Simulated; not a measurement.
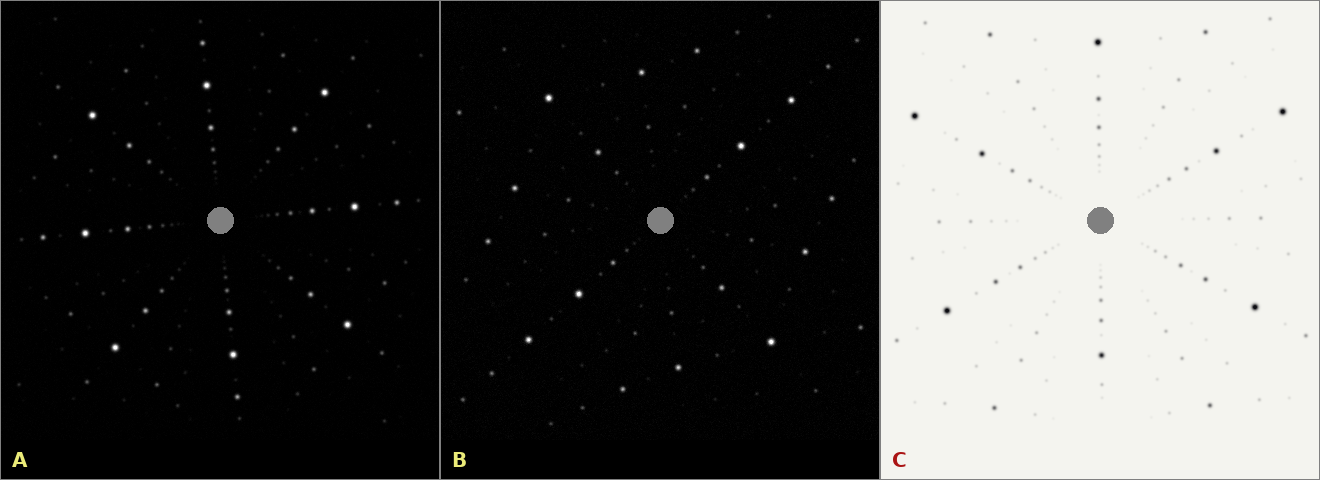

Simulated back-reflection Laue patterns (white X-rays, 0.45 to 2.2 Å, flat plate covering ±45° about the beam, kinematic intensities, seen from the source). Crystal: CuO, space group Fm-3m (No. 225), a = 4.24 Å. Structure: the end point of a relaxation with DFT PBE, scalar-relativistic, plane waves, PAW.

Q: The directions [001], [110], [111] point towards the source, in some order. Which is which?

A: A: [001], symmetry 4mm (a fourfold axis with mirror lines). B: [110], symmetry 2mm (a twofold axis with two mirror lines). C: [111], symmetry 3m (a threefold axis with three mirror lines). The Laue class is m-3m.

Cost: the PBE cell relaxation behind this (2 atoms in its input) took 68 s on one thread (processor not recorded). The program was a development build.
